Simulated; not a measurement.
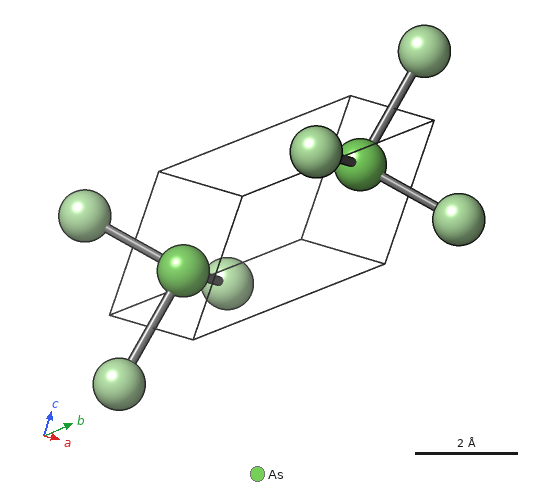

The image is a ball-and-stick drawing of a crystal, viewed slightly off an axis. The edges of the simulation cell are marked. Bonds that leave the box are completed with the atoms at their other ends, in fainter colours.

The run was set up as follows:
```yaml
crystal:
  lattice:
    - [2.0677244033, 0.9767464698, 3.48577]
    - [-2.0677244033, 0.9767464698, 3.48577]
    - [0.0, -1.9534929395, 3.48577]
  atoms:
    - { symbol: As, position: [0.22754, 0.22754, 0.22754] }
    - { symbol: As, position: [0.77246, 0.77246, 0.77246] }
basis:
  ecutwfc: 420
kpoints:
  mp_grid: { grid: [18, 18, 18] }
hamiltonian:
  xc: pbe
scf:
  occupations: { method: gaussian, width: 0.15 }
output:
  forces: true
  stress: true
  eigenvalues: true
  write_density: true
  write_potential: true
  elf: true
  volumetric_format: npy
```
Run as:
```sh
dft run input.yaml --threads 1 --pin off --max-ram 2560MiB --backend cpu --events-out ev --progress --plain --runs-dir out
```

All computed values are from the program, DFT PBE, scalar-relativistic, plane waves, PAW. Settings: a basis cut at 420 eV, an 18×18×18 k-point grid, Gaussian smearing of 0.15 eV, no spin polarisation.

Question: What is the band gap, if any?

Answer: No gap: in this calculation bands cross the Fermi level.

Question: Give the pressure and its sign.

Answer: The computed pressure is 5.9 GPa (compressed: it would expand). The stress isn't hydrostatic: its largest component is 17.0 GPa in size.

It goes back to a measured structure from the Crystallography Open Database. The cell was then strained or its atoms displaced on purpose. It went into a calculation with the program.

At this level of theory the run's own cell isn't at rest (compressed, at 6 GPa and forces up to 1.1 eV/Å), so its distances can differ from those at equilibrium, the more so the softer the solid.

Time and hardware: the PBE single point behind this (2 atoms in its input) took 1.7 min on one thread of virtual AMD Turin (Zen 5), with a peak memory of 1.2 GiB. The host was shared with other jobs. The program was a development build.
